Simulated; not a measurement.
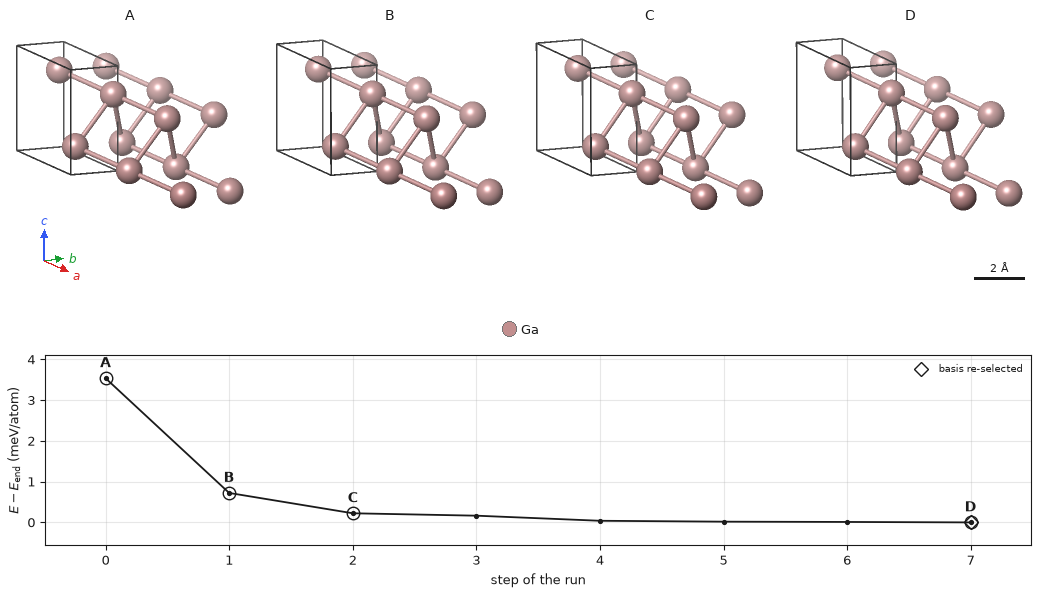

Frames of a relaxation of crystalline Ga (set up in P2_1/m), marked on the history of the run. The picture is a ball-and-stick view of the cell of the calculation, repeated 3 × 2 × 1 with one cell outlined, seen from a free direction.

The run lets cell and atoms move.

Computed with Kohn-Sham DFT of a periodic cell, PBE with D3(BJ), built-in PAW.

Input file:
```yaml
crystal:
  lattice:
    - [2.7784220849, 0.0, 0.0]
    - [0.0, 3.28160879, 0.0]
    - [-1.3434310986, 0.0, 3.9902731763]
  atoms:
    - { symbol: Ga, position: [0.13459627, 0.75, 0.77016683] }
    - { symbol: Ga, position: [0.86540373, 0.25, 0.22983317] }
hamiltonian:
  xc: pbe
  pseudopotentials: { kind: paw }
  dispersion: d3bj
kpoints:
  mp_grid: { grid: [10, 8, 7] }
scf:
  occupations: { method: fermi_dirac, width: 0.05 }
output:
  forces: true
  stress: true
  eigenvalues: true
relax:
  f_tol: 0.01
  max_steps: 40
  cell: { stress_tol: 0.05 }
```

Launched with:
```bash
dft run input.yaml --threads 2 --pin off --max-ram 5632MiB --backend cpu --events-out ev --progress --plain --runs-dir out
```

What happens along the run?

The largest moves relative to the cell, 0.028 Å, are those of Ga atoms. Cell: a 2.778 → 2.787 Å (+0.3 %), b 3.282 → 3.205 Å (−2.3 %), c 4.210 → 4.336 Å (+3.0 %), β 108.6° → 109.7°. Volume +0.3 %. Among the contacts that change: Ga–Ga 2.838 → 2.860 Å, Ga–Ga 2.814 → 2.835 Å, Ga–Ga 2.778 → 2.787 Å. The space group stays P2_1/m (No. 11). After 6 accepted moves (7 points after the start) the energy has fallen by 3.5 meV per atom. Largest force component: 0.085 eV/Å at the start, 0.00048 eV/Å at the end. The pressure goes from 0.20 to −0.01 GPa. The SCF was repeated once at an unchanged geometry on a basis and grid sized afresh for the cell, which shifted the energy by less than 0.05 meV per atom at most. Energy changes below include the shifts from bases selected anew. From step 0 to 1: energy −2.8 meV per atom. From step 1 to 2: volume +0.4 %, energy −0.5 meV per atom. From step 2 to 7: energy −0.2 meV per atom.

| step | E − E(0), meV/atom | largest force component, eV/Å | pressure, GPa | volume, Å³/atom | note |
| --- | --- | --- | --- | --- | --- |
| 0 | 0.00 | 0.0852 | 0.20 | 18.191 |  |
| 1 | -2.82 | 0.0203 | 0.25 | 18.191 |  |
| 2 | -3.31 | 0.0058 | 0.04 | 18.255 |  |
| 3 | -3.37 | 0.0116 | 0.15 | 18.194 |  |
| 4 | -3.50 | 0.0040 | -0.07 | 18.270 |  |
| 5 | -3.52 | 0.0022 | -0.01 | 18.247 |  |
| 6 | -3.53 | 0.0005 | -0.01 | 18.242 |  |
| 7 | -3.54 | 0.0005 | -0.01 | 18.242 | same geometry, new basis |

Cost: the PBE+D3(BJ) cell relaxation behind this (2 atoms in its input) took 44 s of wall time on 2 threads of Arm Neoverse N1, with a peak memory of 0.39 GiB. The host was shared with other jobs. The program was a development build.
